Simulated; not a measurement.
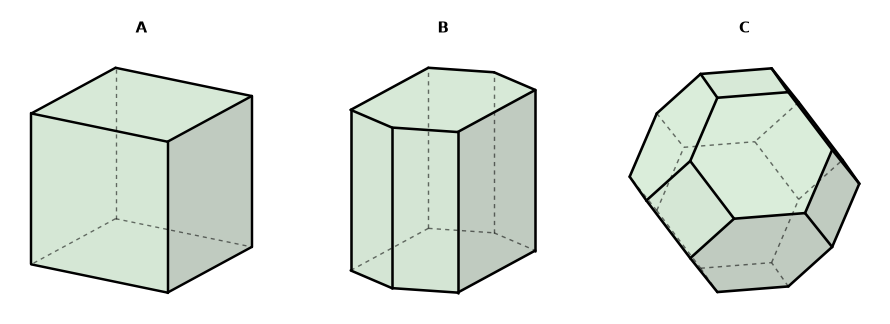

First Brillouin zones computed for the structures below (computed or model cells, partly hypothetical), each scaled to its frame and seen from the same direction (third Cartesian axis up).

Question: Match each zone to its crystal.
1. SnSe, No. 63, Cmcm, a = 4.31 Å, b = 11.71 Å, c = 4.32 Å, α = 90.00°, β = 90.00°, γ = 90.00°
2. YPd3, Pm-3m, No. 221, a = 4.09 Å, b = 4.09 Å, c = 4.09 Å, α = 90.00°, β = 90.00°, γ = 90.00°
3. MgS, Fm-3m (No. 225), a = 5.23 Å, b = 5.23 Å, c = 5.23 Å, α = 90.00°, β = 90.00°, γ = 90.00°

Answer: A is 2 (simple cubic, a parallelepiped); B is 1 (base-centred orthorhombic, a hexagonal prism); C is 3 (face-centred cubic, a truncated octahedron).

Cost: 3 timed runs behind this (inputs of 2 to 16 atoms) needed 6.2 to 63 s of wall time each, on 1 to 4 threads of Arm Neoverse V1 or Arm Neoverse V2. The hosts were shared, and the program was a development build.
